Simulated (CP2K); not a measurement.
System: ZnNi3C.

Input

```
&GLOBAL
  PROJECT znni3c_scf
  RUN_TYPE ENERGY_FORCE
  PRINT_LEVEL LOW
&END GLOBAL
&FORCE_EVAL
  METHOD QS
  STRESS_TENSOR ANALYTICAL
  &DFT
    BASIS_SET_FILE_NAME BASIS_MOLOPT_UZH
    BASIS_SET_FILE_NAME BASIS_MOLOPT_UCL
    POTENTIAL_FILE_NAME POTENTIAL_UZH
    UKS T
    MULTIPLICITY 9
    &MGRID
      CUTOFF 600
      REL_CUTOFF 60
      NGRIDS 5
    &END MGRID
    &QS
      METHOD GPW
      EPS_DEFAULT 1.0E-10
    &END QS
    &KPOINTS
      SCHEME MONKHORST-PACK 7 7 7
      GAMMA_CENTERED T
      SYMMETRY T
      SYMMETRY_BACKEND SPGLIB
    &END KPOINTS
    &SCF
      SCF_GUESS ATOMIC
      EPS_SCF 1.0E-6
      MAX_SCF 150
      ADDED_MOS 25 33
      CHOLESKY OFF
      EPS_EIGVAL 1.0E-7
      &DIAGONALIZATION ON
        ALGORITHM STANDARD
      &END DIAGONALIZATION
      &MIXING ON
        METHOD PULAY_MIXING
        ALPHA 0.4
        BETA 1.5
        NBUFFER 6
      &END MIXING
      &SMEAR ON
        METHOD FERMI_DIRAC
        ELECTRONIC_TEMPERATURE [K] 580.226
      &END SMEAR
    &END SCF
    &XC
      &XC_FUNCTIONAL PBE
      &END XC_FUNCTIONAL
    &END XC
    &PRINT
      &KPOINTS ON
      &END KPOINTS
      &MULLIKEN ON
      &END MULLIKEN
      &MO ON
        ENERGIES T
        OCCUPATION_NUMBERS T
        &EACH
          QS_SCF 0
        &END EACH
        ADD_LAST NUMERIC
      &END MO
      &E_DENSITY_CUBE ON
        STRIDE 2
      &END E_DENSITY_CUBE
      &V_HARTREE_CUBE ON
        STRIDE 2
      &END V_HARTREE_CUBE
      &ELF_CUBE ON
        STRIDE 2
      &END ELF_CUBE
    &END PRINT
  &END DFT
  &SUBSYS
    &CELL
      A 3.7662530000 0.0000000000 0.0000000000
      B 0.0000000000 3.7662530000 0.0000000000
      C 0.0000000000 0.0000000000 3.7662530000
      PERIODIC XYZ
    &END CELL
    &COORD
      SCALED
      Zn  0.0000000000 0.0000000000 0.0000000000
      Ni  0.5000000000 0.0000000000 0.5000000000
      Ni  0.5000000000 0.5000000000 0.0000000000
      Ni  0.0000000000 0.5000000000 0.5000000000
      C   0.5000000000 0.5000000000 0.5000000000
    &END COORD
    &KIND Zn
      BASIS_SET TZVP-MOLOPT-PBE-GTH-q12
      POTENTIAL GTH-PBE-q12
    &END KIND
    &KIND Ni
      BASIS_SET TZVP-MOLOPT-SR-GTH-q18
      POTENTIAL GTH-PBE-q18
      POTENTIAL_FILE_NAME GTH_POTENTIALS
      MAGNETIZATION 2.5
    &END KIND
    &KIND C
      BASIS_SET TZVP-MOLOPT-PBE-GTH-q4
      POTENTIAL GTH-PBE-q4
    &END KIND
    &PRINT
      &ATOMIC_COORDINATES ON
      &END ATOMIC_COORDINATES
      &CELL ON
      &END CELL
    &END PRINT
  &END SUBSYS
  &PRINT
    &FORCES ON
    &END FORCES
    &STRESS_TENSOR ON
    &END STRESS_TENSOR
  &END PRINT
&END FORCE_EVAL
```

Command:

```sh
OMP_NUM_THREADS=1 mpirun -n 2 cp2k.psmp -i znni3c_scf.inp -o znni3c_scf.out
```

Below, planes, directions and counts refer to the conventional cell (a = 3.77 Å, b = 3.77 Å, c = 3.77 Å, α = 90.00°, β = 90.00°, γ = 90.00°).

Space group Pm-3m; a cell that goes back to a database of computed crystals (as listed there, or changed since), not necessarily the ambient phase; computed pressure about 2 GPa in this cell; spin-polarised, but the moments vanished.

Method: CP2K 2026.2, Kohn-Sham DFT of a periodic cell, PBE, GTH-PBE with UZH-TZVP basis (short-range sets on d metals).

Question: What can the converged electron localisation function of the up spins tell about the bonding?

Answer: Ni–C (1.88 Å): the ELF peaks at about 0.60 in the valence shell of C, 0.6 Å from its nucleus, and is about 0.15 at the midpoint.
Zn–Ni (2.66 Å): the ELF is about 0.10 at the midpoint.

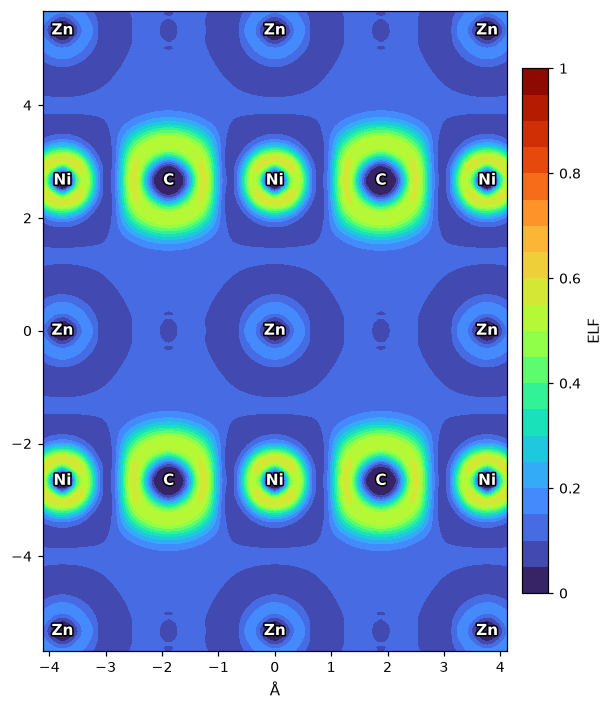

Computed electron localisation function of the up spins on the (101) plane of the conventional cell. 

The PBE single point behind this (5 atoms in its input) took 5.9 min on 2 MPI ranks of Arm Neoverse V2. The host was shared with other jobs, which can slow a run.
